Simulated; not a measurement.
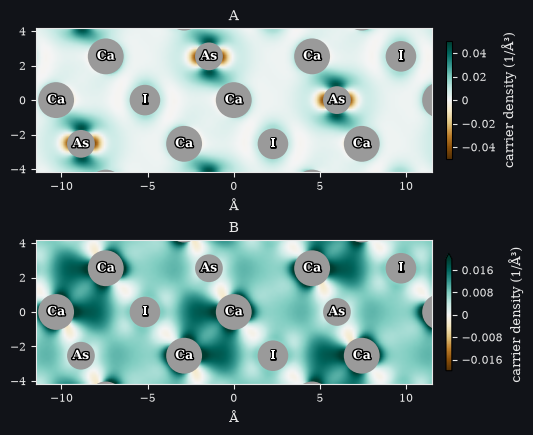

Ca2AsI, doped once with holes and once with electrons (0.1 e in the calculation's cell of 4 atoms, uniform background, atoms fixed). Each panel shows the carrier's density (positive where it sits) on the (110) plane of the conventional cell; grey discs cover the cores. Cores are masked to 1.0 Å (Ca), 0.8 Å (As) and 0.9 Å (I).

Space group R-3m; the calculation finds a residual pressure of about −3 GPa at this fixed cell.

Theory: DFT LDA, scalar-relativistic, plane waves, PAW.

### Which panel shows the hole and which the electron?

A is the hole: outside the cores it is densest 0.9 Å from an arsenic nucleus; it divides as As about 55 %, Ca about 25 % and I about 20 %. B is the electron: outside the cores it is densest at the edge of the masked core of Ca; it divides as Ca about 35 %, I about 35 % and As about 35 %. Shares are sums over atomic cells sized by the Bader volumes, which fill 25 % (Ca), 35 % (As) and 40 % (I) of the cell, so only an excess over these marks a preference; they are shares of the net change, screening included, and the band-edge orbitals themselves can be more concentrated.

Run times: 120 s (hole) and 2 min (electron), on 1 thread of Arm Neoverse N1, with other jobs on the host.
